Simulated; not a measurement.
CrB$_{2}$: several calculations on one system

### Relaxation

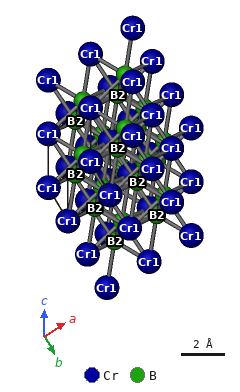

This is the input geometry for a relaxation of a crystal of CrB₂ (set up in P6/mmm). A ball-and-stick model of the cell of the calculation, repeated 2 × 3 × 2 with one cell outlined, seen from a free direction.

Case: volume × 0.97, shape and atoms relaxed.

Method: DFT r2SCAN, scalar-relativistic, plane waves, PAW.

Input file:
```yaml
crystal:
  lattice:
    - [2.950129374, 0.0, 0.0]
    - [-1.475064687, 2.5548869823, 0.0]
    - [0.0, 0.0, 3.0239900156]
  atoms:
    - { symbol: Cr, position: [0.0, 0.0, 0.0], spin: 2.18 }
    - { symbol: B, position: [0.3333333333, 0.6666666667, 0.5] }
    - { symbol: B, position: [0.6666666667, 0.3333333333, 0.5] }
basis:
  ecutwfc: 500
kpoints:
  mp_grid: { grid: [18, 18, 14] }
hamiltonian:
  xc: r2scan
scf:
  occupations: { method: gaussian, width: 0.1 }
output:
  forces: true
  stress: true
  eigenvalues: true
  populations: true
magnetization:
  spin_polarized: true
relax:
  adjacent_minimum: "off"
  f_tol: 0.01
  max_steps: 30
  cell: { stress_tol: 0.1, fix: [volume] }
```

Launched with:
```bash
dft run input.yaml --threads 1 --pin off --max-ram 2560MiB --backend cpu --events-out ev --progress --plain --runs-dir out
```

### Predict the outcome.

The atoms keep their places relative to the cell (all moves are under 0.005 Å). The drawn cell changes at constant volume: a = b 2.950 → 2.956 Å (+0.2 %), c 3.024 → 3.011 Å (−0.4 %). The space group stays P6/mmm (No. 191). After 2 accepted moves (3 points after the start) the energy has fallen by 0.3 meV per atom. All forces vanish by symmetry, so only the cell relaxes. Pressure: 8.30 GPa at the start and 7.98 GPa at the end. The SCF was repeated once at an unchanged geometry on a basis and grid sized afresh for the cell, which shifted the energy by less than 0.05 meV per atom at most. The run took 4.4 min on 1 thread of Intel(R) Xeon(R) Processor @ 2.50GHz (Skylake/Cascade Lake) (shared host), peak memory 0.63 GiB.

History of the run:

```csv
step,"E − E(0), meV/atom","pressure, GPa",note
0,0.00,8.30,
1,-0.25,8.05,
2,-0.26,7.98,
3,-0.26,7.98,"same geometry, new basis"
```

### Relaxation

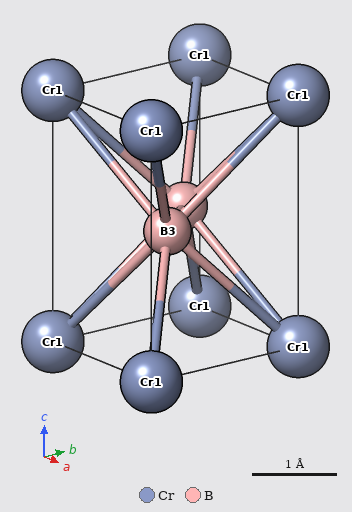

Starting structure of solid CrB2 (set up in P6/mmm). The picture is a ball-and-stick view of the cell of the calculation, seen slightly off an axis.

All numbers below come from DFT r2SCAN, scalar-relativistic, plane waves, PAW.

Input
```yaml
crystal:
  lattice:
    - [2.97, 0.0, 0.0]
    - [-1.485, 2.5720954492, 0.0]
    - [0.0, 0.0, 3.07]
  atoms:
    - { symbol: Cr, position: [0.0, 0.0, 0.0], spin: 2.02 }
    - { symbol: B, position: [0.3333333333, 0.6666666667, 0.5] }
    - { symbol: B, position: [0.6666666667, 0.3333333333, 0.5] }
basis:
  ecutwfc: 500
kpoints:
  mp_grid: { grid: [18, 18, 14] }
hamiltonian:
  xc: r2scan
scf:
  occupations: { method: gaussian, width: 0.1 }
output:
  forces: true
  stress: true
  eigenvalues: true
  populations: true
magnetization:
  spin_polarized: true
relax:
  adjacent_minimum: "off"
  f_tol: 0.005
  max_steps: 80
  cell: { stress_tol: 0.05 }
```

Run as
```bash
dft run input.yaml --threads 1 --pin off --max-ram 2560MiB --backend cpu --events-out ev --progress --plain --runs-dir out
```

Q: What does the optimiser find from here?

A: No atom moves by more than 0.005 Å relative to the cell. The volume changes by +0.2 %, with a = b 2.970 → 2.980 Å (+0.3 %), c 3.070 → 3.055 Å (−0.5 %). Near-neighbour distances that change, for instance: B2–B3 1.715 → 1.721 Å. The space group stays P6/mmm (No. 191). Over 3 accepted moves (4 points after the start) the energy falls by 0.5 meV per atom. All forces vanish by symmetry, so only the cell relaxes. Pressure: 1.00 GPa at the start and 0.02 GPa at the end. At 1 point the geometry stayed and the basis and grid were re-selected for the new cell (energy shift of less than 0.05 meV per atom at most each time).

Step by step:

```
step  E − E(0), meV/atom  pressure, GPa  volume, Å³/atom                      note
   0                0.00           1.00            7.817                          
   1               -0.48           0.32            7.826                          
   2               -0.50           0.06            7.831                          
   3               -0.50           0.02            7.832                          
   4               -0.51           0.02            7.832  same geometry, new basis
```

### A change

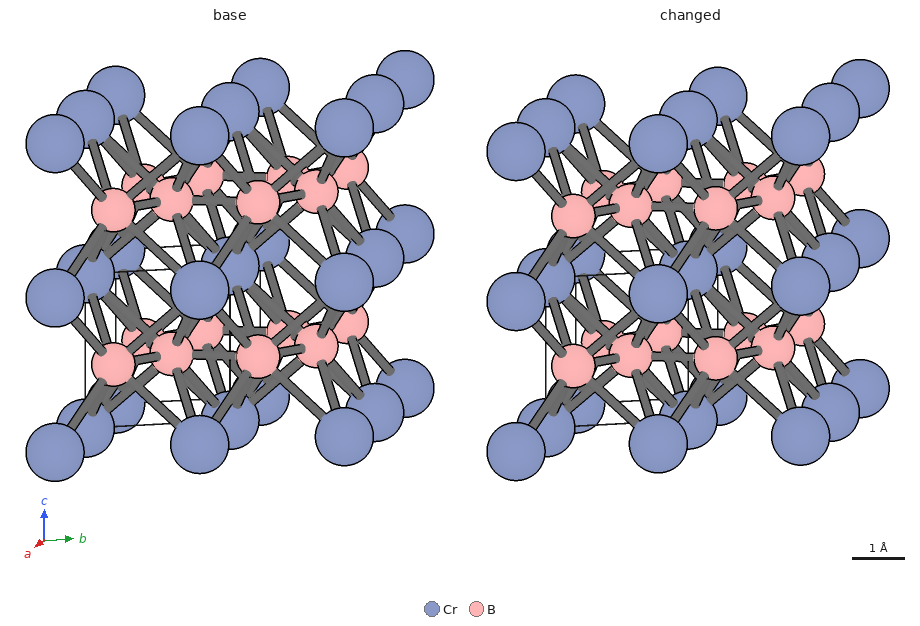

Left: crystalline CrB2 (set up in P6/mmm). Right: the same structure after one change, at the same scale. Style: ball-and-stick. Shown: the cell of the calculation, repeated 2 × 2 × 2 with one cell outlined, slightly off an axis.

These are results of an electronic-structure code, DFT r2SCAN, scalar-relativistic, plane waves, PAW, not measurements. Settings: plane-wave cutoff 500 eV; k-point mesh 18 × 18 × 14; occupations gaussian; smearing width 0.1 eV; collinear spin.

Question: Which change leads from the left to the right?

Answer: The volume is changed by −6.0 %. The cell's shape and the atoms are relaxed at that volume.

Question: And its effect?

Answer: Cell: a = b 2.980 → 2.931 Å (−1.7 %), c 3.055 → 2.969 Å (−2.8 %). Volume −6.0 %. The atoms keep their places relative to the cell (all moves are under 0.005 Å). Some distances before and after: B–Cr 2.301 → 2.251 Å, B–B 1.721 → 1.692 Å. The space group stays P6/mmm (No. 191). It costs 24.3 meV per atom. The pressure goes from 0.0 to 17.2 GPa. The absolute magnetisation per cell goes from 2.31 to 2.14 μB (net moment 2.00 and 1.90 μB).
